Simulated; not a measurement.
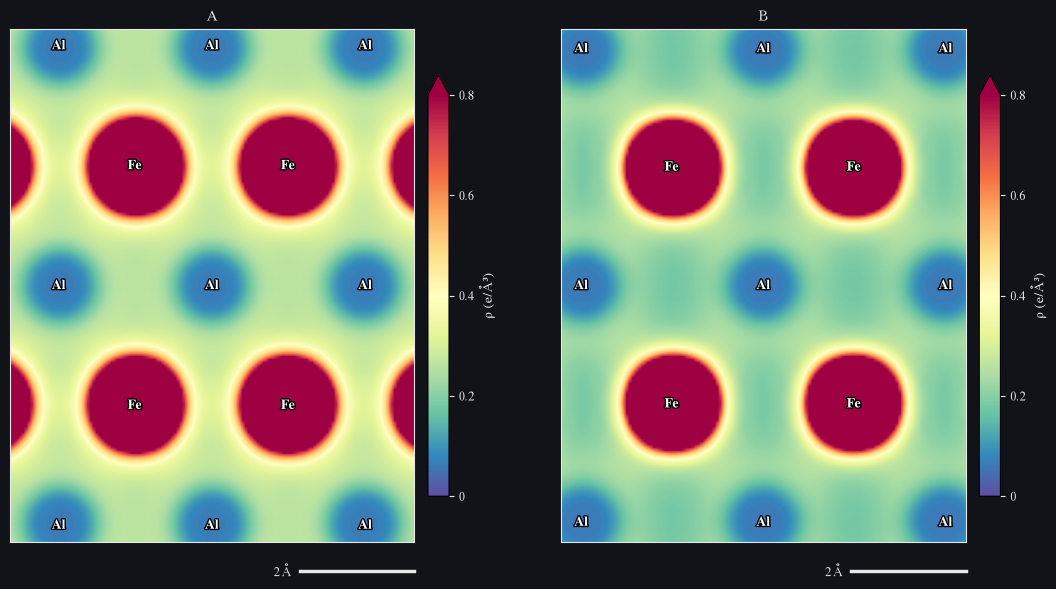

AlFe. The valence charge density (pseudo) of two cells that differ in size and shape, on the (101) plane of each (indices in the axes of the calculation cell), at one length scale and on one colour scale: B has 13.4 Å³ an atom and A 11.5.

Level of theory: DFT PBEsol, scalar-relativistic, plane waves, PAW.

The density is the valence pseudo-density of a PAW calculation; it isn't the true density close to the nuclei.

The larger cell:

```xyz
2
Lattice="3.1800 0.0000 0.0000 0.0000 3.1800 0.0000 0.0000 0.0000 2.6416" Properties=species:S:1:pos:R:3 pbc="T T T"
Al    0.0000    0.0000    0.0000
Fe    1.5900    1.5900    1.3208
```

The smaller cell: a = 2.675 Å, b = 2.675 Å, c = 3.219 Å, α = 90.00°, β = 90.00°, γ = 90.00°.

What does the compression do to the bonding and the properties?

Answer. From the larger cell to the smaller, the shortest Al–Fe contact goes from 2.61 to 2.48 Å, and the density at its midpoint from 0.27 to 0.32 e/Å³; the pressure goes from −13 to 6 GPa; the largest moment (Fe) goes from 1.8 to 1.2 μB.

Of two timed runs behind this (PBEsol single point; inputs of 2 atoms), the shorter needed 31 s of wall time and the longer 35 s, on one thread of Arm Neoverse V2. The hosts were shared, so the times are rough. The program was a development build.
